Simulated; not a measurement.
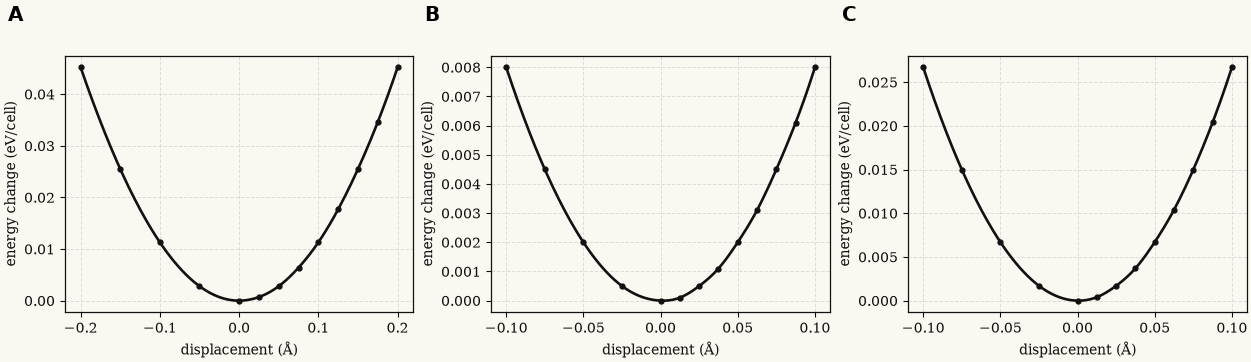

Each panel shows the energy change against displacement for one of these solids: CdF₂, Fm-3m (No. 225), 13.0 Å³/atom, moved element Cd, direction [0.0, 1.0, 0.0]; LiF, Fm-3m (No. 225), 8.2 Å³/atom, moved element Li, direction [0.0, -0.70711, -0.70711]; NaF, Fm-3m (No. 225), 12.5 Å³/atom, moved element Na, direction [0.57735, 0.57735, 0.57735].

Computed with an electronic-structure code: all atoms of one element of a crystal moved along a line, all else fixed, by plane-wave density functional theory with PAW datasets, free energies less that of the undisturbed cell, pressure positive in compression; scalar-relativistic. Level: PBE, no spin polarisation.

Question: Which panel belongs to which solid?

Answer: A is NaF (energy change from 0.0000 eV/cell to 0.0452 eV/cell); B is LiF (energy change from 0.0000 eV/cell to 0.0080 eV/cell); C is CdF₂ (energy change from 0.0000 eV/cell to 0.0267 eV/cell).

For CdF₂, limits of the calculation: reference crystal is not relaxed.

For LiF, limits of the calculation: reference crystal is not relaxed.

For NaF, limits of the calculation: reference crystal is not relaxed.

Cost: 27 of the runs behind this (PBE single point; inputs of 2 to 3 atoms) needed 0.7 to 6 s of wall time each (median 4 s), on one thread of Arm Neoverse N1 or Arm Neoverse V1. Launch command: `dft run input.yaml --threads 1 --pin off --max-ram 2560MiB --backend cpu --events-out ev --progress --plain --runs-dir out`. The hosts were shared, and the program was a development build.
